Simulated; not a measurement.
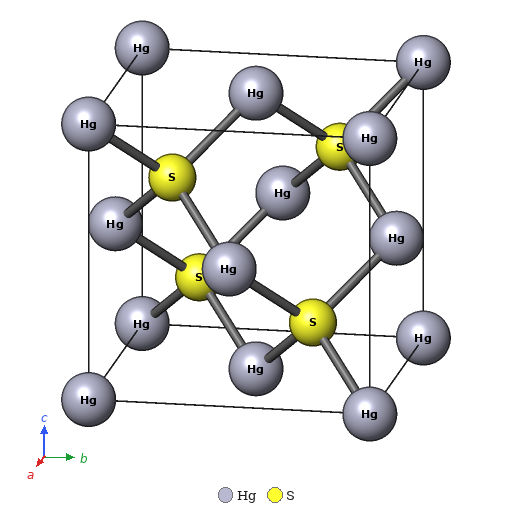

System: HgS, space group F-43m (No. 216). The picture shows the conventional cell.

The given structure:
```yaml
crystal:
  lattice:
    - [0.00000, 2.92900, 2.92900]
    - [2.92900, 0.00000, 2.92900]
    - [2.92900, 2.92900, 0.00000]
  atoms:
    - { symbol: Hg, position: [0.00000, 0.00000, 0.00000] }
    - { symbol: S, position: [0.75000, 0.75000, 0.75000] }
```

Calculation: periodic Kohn-Sham DFT of a crystal at fixed atoms, scaled to the stated factor times the given cell; pressure positive in compression, energy less spherical unpolarised free atoms. Level: PBEsol, no spin-orbit coupling.

- method: all-electron LAPW
- relativity: scalar
- k mesh: 8×8×8
- occupations: Fermi–Dirac
- smearing width: 0.02 eV
- basis error target: 1 (meV/atom)
- nucleus: Gaussian

V(given) is 25.13 Å³/atom.

What does the calculation give for the energy less free atoms and pressure against V/V(given)? The V/V(given) takes the values 0.96, 0.99, 1.02, 1.06.

The energy less free atoms is −2.6339 eV/atom at V/V(given) 0.96 and −2.6359 eV/atom at 1.06; the lowest computed point is at V/V(given) 1.02 (−2.6462 eV/atom), and no other minimum shows among the points. The pressure falls from 3.444 GPa at V/V(given) 0.96 to −2.603 GPa at 1.06, and changes sign near 1.01.

```tsv
V/V(given)	energy less free atoms (eV/atom)	pressure (GPa)
0.96	-2.6339	3.444
0.99	-2.6448	1.244
1.02	-2.6462	-0.600
1.06	-2.6359	-2.603
```

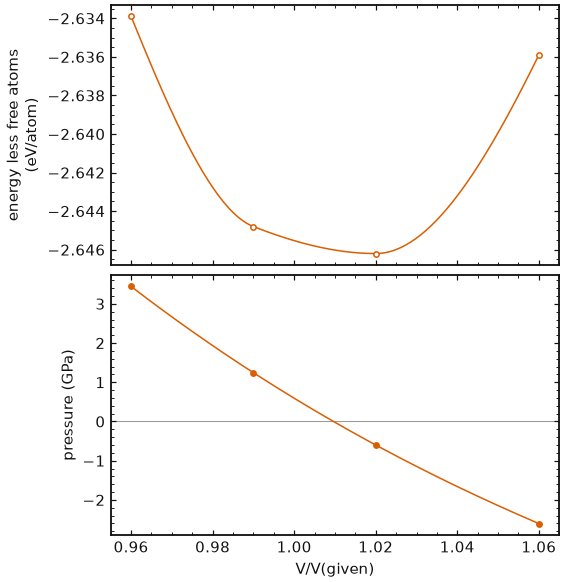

Caveats: no spin-orbit coupling on heavy atoms.

Timing: 4 timed runs behind this (inputs of 2 atoms) took 14 to 16 s of wall time each, on one thread of Intel Xeon Platinum 8488C (Sapphire Rapids). Launch command: `dft run input.yaml --threads 1 --pin off --max-ram 3072MiB --backend cpu --events-out ev --progress --plain --runs-dir out`. The hosts were shared, so the times are rough. The program was a development build.
